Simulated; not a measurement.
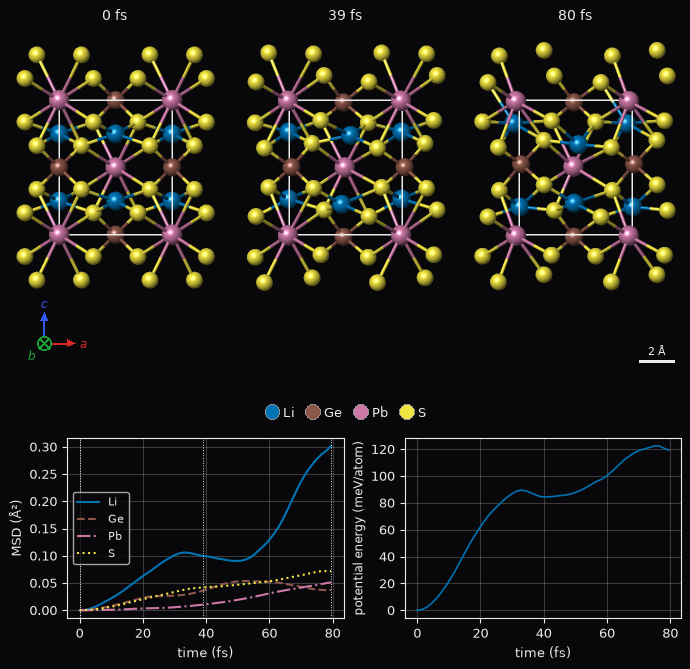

Molecular dynamics of a 16-atom cell of Li2GePbS4 (set up in I-42m), 80 fs long. Frames and the history of the run. The picture is a ball-and-stick view of the simulation cell, seen along the b axis. Bonds to atoms that aren't drawn are left out.

Method: DFT PBE, scalar-relativistic, plane waves, PAW. Set-up: plane-wave cutoff 420 eV; k-point mesh 2 × 2 × 2; Fermi-Dirac smearing 0.103 eV; volume 1.04 times that of the reference cell; Langevin thermostat (NVT); set temperature 1200 K; time step 1.5 fs; friction 0.02 per fs.

Describe the run.

Root-mean-square distances from the starting positions over the second half, with the common drift of all atoms taken out: Li 0.40 Å, S 0.24 Å, Ge 0.22 Å, Pb 0.18 Å. The run lasts only 80 fs, too short to tell vibration from diffusion. Over the second half the temperature averages 919 K (spread ±102 K). The potential energy still changes at the end, so equilibrium isn't shown. The potential energy in the second half lies on average 103 meV per atom above the first frame. The mean pressure there is 2.0 GPa.

The run took roughly 5 core-minutes on a shared host.
